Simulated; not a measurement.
## InSe: an electron-density study

Space group R3m.

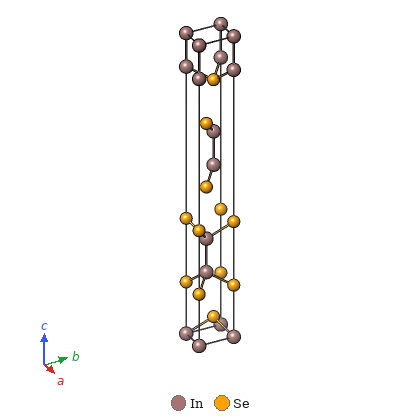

The conventional cell.

Input file:

```
crystal:
  lattice:
    - [-2.0, 3.4641016152, 0.0]
    - [-4.0, 0.0, 0.0]
    - [-2.0, 1.1547005384, 8.44]
  atoms:
    - { symbol: In, position: [0.0, 0.0, 0.0] }
    - { symbol: In, position: [0.8886, 0.8886, 0.3342] }
    - { symbol: Se, position: [0.3835, 0.3835, 0.8495] }
    - { symbol: Se, position: [0.1719, 0.1719, 0.4843] }
basis:
  ecutwfc: 500
  fft_grid_basis: typed
kpoints:
  mp_grid: { grid: [9, 9, 8] }
hamiltonian:
  xc: lda
  pseudopotentials: { kind: paw }
scf:
  occupations: { method: gaussian, width: 0.05 }
output:
  forces: true
  stress: true
  eigenvalues: true
  bader: true
  write_density: true
  volumetric_format: npy
  elf: true
```

Command:

```sh
dft run input.yaml --threads 2 --pin off --max-ram 4096MiB --backend cpu --events-out ev --progress --plain --runs-dir out
```

The picture shows the conventional cell (a = 4.00 Å, b = 4.00 Å, c = 25.32 Å, α = 90.00°, β = 90.00°, γ = 120.00°).

All numbers below come from DFT LDA, scalar-relativistic, plane waves, PAW.

Core electrons are frozen (PAW), so the maps are meaningful between the atoms, not at the nuclei.

## 1. Bonding charge

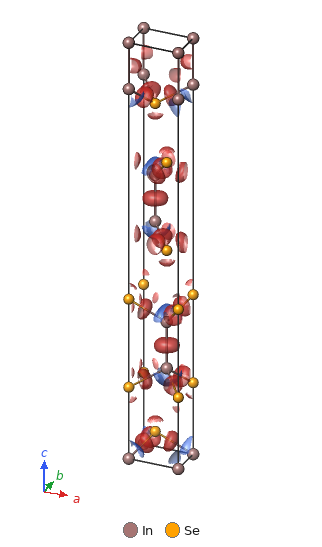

Density of the crystal less the sum of free-atom densities: red surfaces at +0.04 and blue ones at −0.04 e/Å³, in the conventional cell seen slightly off an axis (the regions close to the nuclei are left out). Cores are masked to 0.9 Å (In) and 0.8 Å (Se).

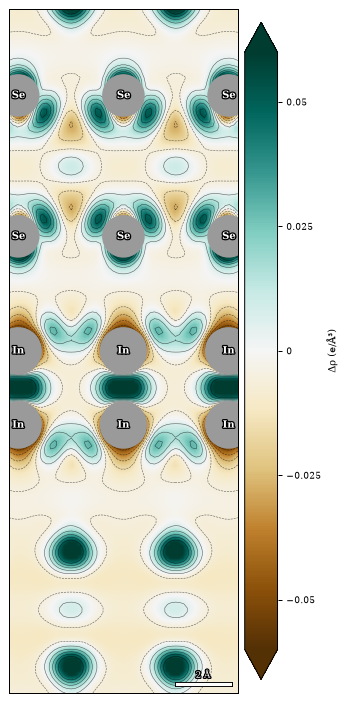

Also shown: a map on the (100) plane of the conventional cell, with grey discs over the atomic cores.

> Describe the bonding charge.

In–Se (2.63 Å): Δρ is +0.08 e/Å³ at the midpoint, with a peak of 0.09 e/Å³ 1.1 Å from Se: covalent bond charge (this contact isn't in the plane drawn).
In–In (2.82 Å): Δρ is +0.1 e/Å³ at the midpoint, where it peaks: charge gathers in the bond, as in covalent bonding.
Over the whole cell, outside the masked cores, the largest gain, 0.1 e/Å³, lies 1.4 Å from an indium nucleus, and the largest loss lies at the edge of the masked core of In.
In all about 0.20 e an atom is rearranged against the free atoms.
Bader charges: In +0.63 and Se −0.63 e.

## 2. States by energy

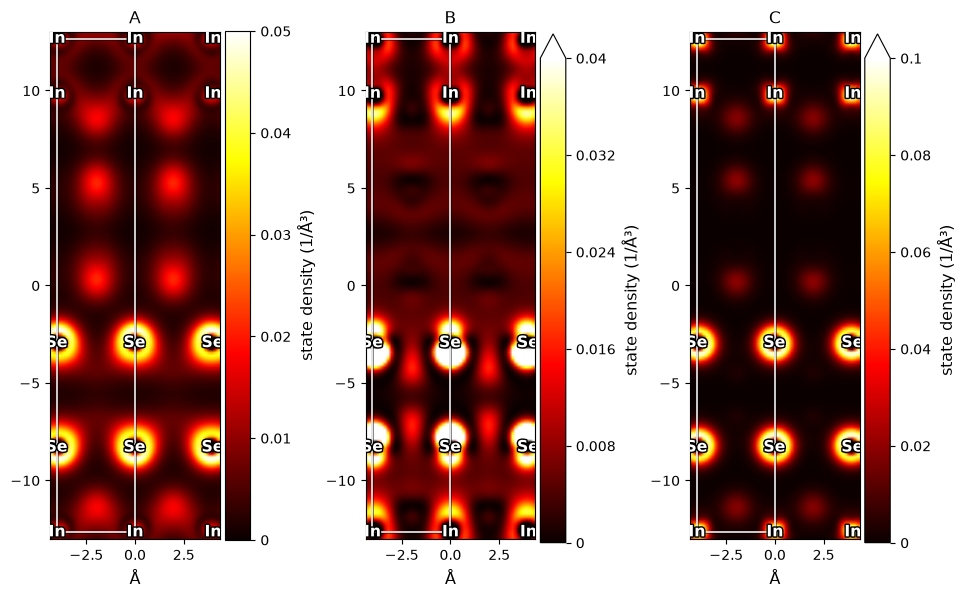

InSe: densities of the states in three energy windows, on the (010) plane of the conventional cell.

> The windows, about the valence-band maximum, are −13.7 to −12.0 eV, −4.3 to −2.1 eV and +0.2 to +0.8 eV. Which panel shows which?

Panel A: −4.3 to −2.1 eV, the middle third of the upper valence band, mainly Se 4p (70 %) and In 5p (25 %).
Panel B: +0.2 to +0.8 eV, the bottom of the conduction band, mainly Se 4p (35 %), In 5s (30 %) and In 5p (20 %).
Panel C: −13.7 to −12.0 eV, a separate group of bands (semicore or deep states), mainly Se 4s (65 %), In 4d (15 %) and In 5p (15 %).
The characters are Löwdin shares on a minimal set of atomic orbitals.

## 3. Change of volume

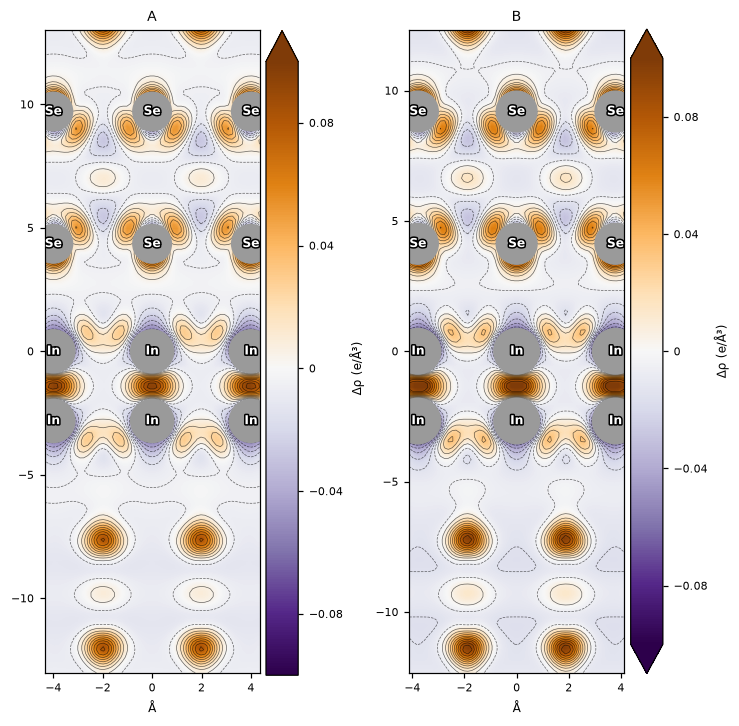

InSe: deformation density on the (100) plane of the conventional cell at two volumes, with the same fractional coordinates and one colour scale. Grey discs cover the cores.

> Which panel is the larger cell, by how much, and what changes?

A is the larger cell: B has 85 % of the volume of A.
- The pressure is −1 GPa in A and 10 GPa in B.
- Bader charges stay at In +0.63 and Se −0.63 e.
- The rearranged charge is 0.20 e an atom in A and 0.21 e in B.
- The scaled cell isn't relaxed: forces reach 1.4 eV/Å.

## 4. Moving an atom

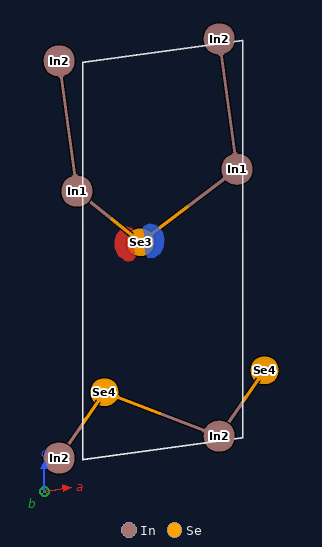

InSe: one atom of the 4-atom cell (and its periodic copies) was moved a little. Density after less density before, blue at +1.5 and red at −1.5 e/Å³, seen along the b axis; cell a = 4.00 Å, b = 4.00 Å, c = 8.75 Å, α = 76.79°, β = 76.79°, γ = 60.00°. The lobes lie largely inside the PAW sphere, where the density is a smoothed one.

> Find the displaced atom and its direction.

Se3 moved towards the blue lobe, to the right in the picture. In the run the shift was 0.05 Å along [2 −1 0] in the axes of the cell drawn.

> How much does the computed force on the atom change?

The force on it changes by 0.28 eV/Å along the move, against it: a stiffness of about 5.5 eV/Å² for this sublattice shift.

## 5. Putting it together

Charge passes from In (Pauling electronegativity 1.78) to Se (2.55), the direction that the scale predicts; the Bader charges fall short of whole formal charges, as they usually do. The two pressures give a mean stiffness −ΔP/Δln V of about 71 GPa over this range, with the atoms held at their fractional positions.

Run times: 47 s (base cell), 22 s (state densities), 43 s (scaled cell) and 58 s (moved atom), on 2 threads of Intel(R) Xeon(R) Platinum 8488C (Sapphire Rapids) (shared host).
